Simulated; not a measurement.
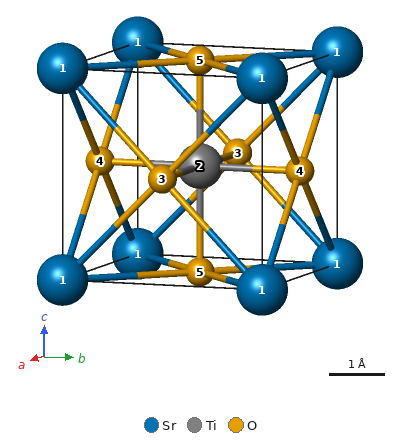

Fig. 1: The input geometry (ball-and-stick view of the cell of the calculation, seen slightly off an axis; atoms are numbered from 1 in the order of the input).

**SrTiO$_{3}$: band-structure calculation (part 1 of 2)**

The run: band-structure calculation of SrTiO$_{3}$ (5 atoms in the cell). Method and program: DFT, PBEsol, PAW with the program's default frozen-core files, scalar-relativistic, no spin polarisation.

The structure derives from an entry of the Crystallography Open Database. It belongs to a series of runs on one base structure; here: PAW files in place of LAPW. Figures and captions count atoms from 1; the log counts them from 0 in places.

The input:
```yaml
crystal:
  lattice:
    - [3.905, 0.0, 0.0]
    - [0.0, 3.905, 0.0]
    - [0.0, 0.0, 3.905]
  atoms:
    - { symbol: Sr, position: [0.0, 0.0, 0.0] }
    - { symbol: Ti, position: [0.5, 0.5, 0.5] }
    - { symbol: O, position: [0.0, 0.5, 0.5] }
    - { symbol: O, position: [0.5, 0.0, 0.5] }
    - { symbol: O, position: [0.5, 0.5, 0.0] }
kpoints:
  mp_grid: { grid: [7, 7, 7] }
  band_path:
    path:
      - [0.0, 0.0, 0.0]
      - [0.0, 0.5, 0.0]
      - [0.5, 0.5, 0.0]
      - [0.0, 0.0, 0.0]
      - [0.5, 0.5, 0.5]
      - [0.0, 0.5, 0.0]
      - [0.5, 0.5, 0.5]
      - [0.5, 0.5, 0.0]
    npoints: 14
scf:
  occupations: { method: fermi_dirac, width: 0.05 }
hamiltonian:
  xc: pbesol
  pseudopotentials: { kind: paw }
output:
  forces: true
  stress: true
  eigenvalues: true
  efg: { contact_densities: true }
  populations: true
  bader: true
  dos: { projected: true, de: 0.2, e_range: [-14, 8] }
  write_density: true
  write_potential: true
  elf: true
  volumetric_format: npy
```

Machine: 2 threads of Intel Xeon (Granite Rapids), 64 GiB of memory available, shared host.

Launched with:
```bash
dft run input.yaml --threads 2 --pin off --max-ram 8192MiB --backend cpu --events-out ev --progress --plain --runs-dir out
```

Log:
```
Sr: output.efg is read without spin–orbit coupling, which moves field gradients at and beside such atoms by some per cent and up to a factor of two; PAW files take it under magnetization.noncollinear and magnetization.spin_orbit
Engine: dft, x86_64-unknown-linux-gnu
Pseudopotentials: kind: paw
Pseudopotential: Sr, paw, valence charge 10, recommended cutoff 420 eV (normal), Sr.paw
Pseudopotential: Ti, paw, valence charge 12, recommended cutoff 420 eV (normal), Ti.paw
Pseudopotential: O, paw, valence charge 6, recommended cutoff 420 eV (normal), O.paw
Functional definition: PBEsol
  exchange = pbesol_x
  correlation = pbesol_c
Crystal: 5 atoms, lattice volume = 59.547 Å³
Basis set: ecut = 420 eV, 1189 PW (Γ), exchange–correlation on 54×54×54 points (8 copies of the dense FFT grid, shifted against one another)
Bands: 25, of which v1, the nominal top of the filled ones, is band 20 counted from 1 (19 counted from 0)
Symmetry: 48 space group operations
Space group: Pm-3m (ITA 221), of the structure as read, at distance tolerance 3.9e-5 Å
k-points: 20 of 343
Non-local potential: Sr, projectors of the file, l = 0: 3, l = 1: 2, l = 2: 2
Non-local potential: Ti, projectors of the file, l = 0: 3, l = 1: 2, l = 2: 3, l = 3: 1
Non-local potential: O, projectors of the file, l = 0: 2, l = 1: 2, l = 2: 1
PAW form: soft (Blöchl's): semilocal exchange-correlation on the pseudo side does not see the compensation charge
PAW frozen core: Sr, regenerated for the run's functional, and the local potential with it (the file was generated under x = pbe(κ = 0.804, μ = 0.2195149727645171), c = pbe(β = 0.06672455060314922))
PAW frozen core: Ti, regenerated for the run's functional, and the local potential with it (the file was generated under x = pbe(κ = 0.804, μ = 0.2195149727645171), c = pbe(β = 0.06672455060314922))
PAW frozen core: O, regenerated for the run's functional, and the local potential with it (the file was generated under x = pbe(κ = 0.804, μ = 0.2195149727645171), c = pbe(β = 0.06672455060314922))
PAW one-centre angular grid: Sr, 110 points (default); XC on 64 Gauss nodes
PAW one-centre angular grid: Ti, 590 points (default); XC on 64 Gauss nodes
PAW one-centre angular grid: O, 110 points (default); XC on 64 Gauss nodes
Initial density: superposition of atomic densities (neutral atoms: chi_scale 0, normalization atom), corrected by the library's trained network
Initial wavefunctions: pseudopotential atomic-orbital guess
Functional: x = pbesol(κ = 0.804, μ = 0.12345679012345678), c = pbesol(β = 0.046)
SCF iter   1: F=—  HF=-7657.269772 eV  |F-HF|=—  |Δ(HF+E_count)|=         —  Δρ=1.69e-2  dr2=1.45e-1  ethr=1.77e-3  ⟨swp⟩=6.8  Hψ=2573  notcnv=0
preconditioner: auto → Resta (q_TF=auto, 2.553 Å⁻¹)  ε∞=5.7  [insulator: Δε(μ)=1.701 eV  Ē_g=12.178 eV  σ=0.050 eV  W_gap=1.00  n_scr=18 (ndim 8)  ℏωp=26.4 eV  f_vac=0.000  D(μ)=0.00/eV (n_scr^D=0)  ε∞_Penn≈5.7]
SCF iter   2: F=—  HF=-7657.241392 eV  |F-HF|=—  |Δ(HF+E_count)|=   2.84e-2  Δρ=4.33e-3  dr2=1.27e-2  ethr=3.62e-4  ⟨swp⟩=2.0  Hψ=889  notcnv=0  defer=13
SCF iter   3: F=—  HF=-7657.239437 eV  |F-HF|=—  |Δ(HF+E_count)|=   1.95e-3  Δρ=1.40e-3  dr2=1.29e-3  ethr=3.18e-5  ⟨swp⟩=2.5  Hψ=699  notcnv=0  defer=13
SCF iter   4: F=—  HF=-7657.239268 eV  |F-HF|=—  |Δ(HF+E_count)|=   1.70e-4  Δρ=1.29e-4  dr2=4.66e-6  ethr=3.22e-6  ⟨swp⟩=1.8  Hψ=533  notcnv=0  defer=13
SCF iter   5: F=—  HF=-7657.239037 eV  |F-HF|=—  |Δ(HF+E_count)|=   2.31e-4  Δρ=2.65e-5  dr2=2.63e-7  ethr=1.17e-8  ⟨swp⟩=2.0  Hψ=886  notcnv=0  defer=13
SCF iter   6: F=-7657.239037 eV  HF=-7657.239037 eV  |F-HF|=2.10e-8  |Δ(HF+E_count)|=   3.44e-7  Δρ=5.19e-6  dr2=1.62e-8  ethr=2.50e-10  ⟨swp⟩=13.2  Hψ=3905  notcnv=0
SCF 1 converged in 6 iterations: F = -7657.239037 eV  dr2 = 1.62e-8
  greatest PAW one-centre occupation: 0.999 electrons in one spin orbital (limit 2), on the Ti atom at site 1 (counted from 0), in its partial waves of l = 0
```

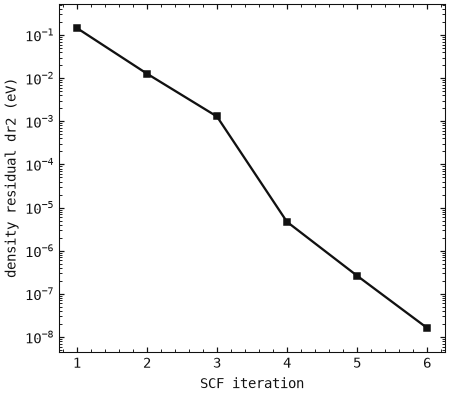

Fig. 2: Convergence of the self-consistent field: density residual dr2 against the SCF iteration. The residual falls at every step.

```
NSCF: frozen V_eff on 99 k-points
SCF converged after 6 iterations
Free energy (F): -7657.239037 eV
Harris-Foulkes:  -7657.239037 eV  (|F-HF|=2.10e-8)
Internal energy: -7657.239037 eV  (E = F + TS)
E sigma→0 (E₀):  -7657.239037 eV
Fermi energy:    10.767074 eV
--- Per-component energies (eV) ---
  E_band       = -208.161697
  E_kinetic    = 1044.933376
  E_local      = -2380.555952  (includes V_loc(G=0)·N_el)
  E_nonlocal   = 351.400183
  E_hartree    = 829.616981
  E_xc         = -490.686006
  E_vxc        = -568.567733  (∫ρ·V_xc dr)
  E_paw        = -4121.032510  (= ΣΔE_a)
  E_vpaw       = -314.614970  (= ΣTr[D̂ρ^β])
  E_aug_tail   = 0.007536  (compensation charges beyond the density's cutoff)
  E_ewald      = -2891.302241
  E_core_change = 0.379595  (= ΣΔE_core)
  E_smearing   = -0.000000  (= −TS)
  E_closure    = -0.000000  (closes the sum)
  Σ components = -7657.239037   (vs F -7657.239037, Δ=0.00e0)
--- Forces (eV/Å), atoms counted from 1 ---
  atom   1  Sr    -0.00000000     0.00000000     0.00000000
  atom   2  Ti     0.00000000    -0.00000000     0.00000000
  atom   3  O      0.00000000    -0.00000000    -0.00000000
  atom   4  O     -0.00000000    -0.00000000     0.00000000
  atom   5  O      0.00000000     0.00000000     0.00000000
  max |Σ_I F_I| component: 9.83e-29 eV/Å
--- Stress (GPa, compression-positive) ---
       -1.941392       0.000000       0.000000
       -0.000000      -1.941392       0.000000
        0.000000       0.000000      -1.941392
  P = ⅓ Tr σ = -1.9414 GPa (-19.414 kbar)
--- PAW observables at the nuclei: V_zz in 10²¹ V/m², potentials from the cell's mean, atoms counted from 1 ---
  atom   1  Sr V_zz =    -0.000000   η = 0.0000   by run symmetry: forbidden
            electrostatic potential = -5512.528916 V   contact ρ = 400378.864382 e/Å³
  atom   2  Ti V_zz =    -0.000000   η = 0.0000   by run symmetry: forbidden
            electrostatic potential = -2528.959033 V   contact ρ = 56646.030837 e/Å³
  atom   3  O  V_zz =    +1.095325   η = 0.0000   by run symmetry: allowed
            electrostatic potential = -626.106276 V   contact ρ = 2143.564575 e/Å³
  atom   4  O  V_zz =    +1.095325   η = 0.0000   by run symmetry: allowed
            electrostatic potential = -626.106276 V   contact ρ = 2143.564575 e/Å³
  atom   5  O  V_zz =    +1.095325   η = 0.0000   by run symmetry: allowed
            electrostatic potential = -626.106276 V   contact ρ = 2143.564575 e/Å³
--- Band table (eV; the first three rows and the last of 20) ---
  k-point 0: bands = ["-46.2769", "-22.7272", "-22.6557", "-22.6557", "-22.6557", "-7.4979", "-6.4924", "-6.4924", "-4.7508", "-4.7508", "-4.7508", "7.0084", "7.0084", "7.0084", "8.6632", "8.6632", "8.6632", "9.5050", "9.5050", "9.5050", "11.6860", "11.6860", "11.6860", "14.2321", "14.2321"]
  k-point 1: bands = ["-46.2767", "-22.7537", "-22.6551", "-22.6551", "-22.6381", "-7.5068", "-6.4932", "-6.4847", "-4.7416", "-4.7416", "-4.6157", "6.7436", "6.9938", "6.9938", "8.3991", "8.3991", "8.4840", "8.9037", "9.3823", "9.3823", "11.7172", "12.1405", "12.1405", "14.2375", "14.8097"]
  k-point 2: bands = ["-46.2761", "-22.7982", "-22.6537", "-22.6537", "-22.6135", "-7.5952", "-6.4673", "-6.3683", "-4.7206", "-4.7206", "-4.3579", "6.1198", "6.9705", "6.9705", "7.8884", "7.8884", "7.9491", "8.1245", "9.2251", "9.2251", "11.7897", "12.9782", "12.9782", "14.2444", "15.7447"]
  k-point 19: bands = ["-46.2732", "-22.7203", "-22.7183", "-22.7183", "-22.6647", "-6.3229", "-6.1736", "-6.1736", "-4.9694", "-4.9694", "-4.8497", "5.3053", "5.7570", "5.7570", "6.0218", "6.1348", "6.1348", "9.6980", "9.6980", "9.7866", "14.2275", "14.2439", "14.2439", "16.9738", "16.9738"]
--- Löwdin populations: 5 sites ---
  site symbol       q [e]
     0     Sr      8.2759
     1     Ti     10.8316
     2      O      6.8546
     3      O      6.8546
     4      O      6.8546
  spilling = 0.008215 (of n_electrons = 40.000000)
--- Bader charges: 5 sites ---
  site symbol  charge [e]  shift [e]
     0     Sr      1.5816     0.0000
     1     Ti      2.2209     0.0041
     2      O     -1.2675     0.0014
     3      O     -1.2675     0.0014
     4      O     -1.2675     0.0014
  estimated error of the sums over rays = 3.5e-4 e
```

File bader_charges.tsv:
```
# site	symbol	x_ang	y_ang	z_ang	partial_charge_e	electrons	volume_ang3	relative_density_drop	shared_charge_e	partial_wave_shift_e
# quadrature_error_electrons = 3.5e-4
0	Sr	0.0000	0.0000	0.0000	1.58155	36.41845	15.60	-	1.58155	0.00000
1	Ti	1.9525	1.9525	1.9525	2.22085	19.77915	6.84	-	2.22085	0.00414
2	O	0.0000	1.9525	1.9525	-1.26747	9.26747	12.37	-	-1.26747	0.00138
3	O	1.9525	0.0000	1.9525	-1.26747	9.26747	12.37	-	-1.26747	0.00138
4	O	1.9525	1.9525	0.0000	-1.26747	9.26747	12.37	-	-1.26747	0.00138
```

File dos.tsv:
```
# E-E_F[eV]	g_bin_mean(E)[states/eV]	N(E)
# format = dft-dos/2
# fermi_ev = 10.767074
# fermi_mp_grid = 7 7 7
# fermi_mp_shift = 0 0 0
# g_bin_mean(E): the states in a bin one row spacing wide, centred on E, divided by that spacing. States that the method places at a single energy (under output.dos.method: tetrahedron, those of a tetrahedron whose four corners have one energy) are counted whole in the row whose bin holds that energy (on the edge of two bins, in the lower row). The sum of g_bin_mean over a run of rows, times the row spacing, is the number of states from half a spacing under the first of them to half a spacing over the last (a plain sum, not the trapezoid rule).
-14.000000	0.000000e0	2.200000e1
-13.800000	0.000000e0	2.200000e1
-13.600000	0.000000e0	2.200000e1
-13.400000	0.000000e0	2.200000e1
-13.200000	0.000000e0	2.200000e1
-13.000000	0.000000e0	2.200000e1
-12.800000	0.000000e0	2.200000e1
-12.600000	0.000000e0	2.200000e1
-12.400000	0.000000e0	2.200000e1
-12.200000	0.000000e0	2.200000e1
-12.000000	0.000000e0	2.200000e1
-11.800000	0.000000e0	2.200000e1
-11.600000	0.000000e0	2.200000e1
-11.400000	0.000000e0	2.200000e1
-11.200000	0.000000e0	2.200000e1
-11.000000	0.000000e0	2.200000e1
-10.800000	0.000000e0	2.200000e1
-10.600000	0.000000e0	2.200000e1
-10.400000	0.000000e0	2.200000e1
-10.200000	0.000000e0	2.200000e1
-10.000000	0.000000e0	2.200000e1
-9.800000	0.000000e0	2.200000e1
-9.600000	0.000000e0	2.200000e1
-9.400000	0.000000e0	2.200000e1
-9.200000	0.000000e0	2.200000e1
-9.000000	0.000000e0	2.200000e1
-8.800000	0.000000e0	2.200000e1
-8.600000	0.000000e0	2.200000e1
-8.400000	0.000000e0	2.200000e1
-8.200000	0.000000e0	2.200000e1
-8.000000	0.000000e0	2.200000e1
-7.800000	0.000000e0	2.200000e1
-7.600000	0.000000e0	2.200000e1
-7.400000	0.000000e0	2.200000e1
```

Time and hardware: the run behind this (5 atoms in its input) took 14 s of wall time on 2 threads of Intel Xeon 6975P-C (Granite Rapids). The machine was shared, and the program was a development build.
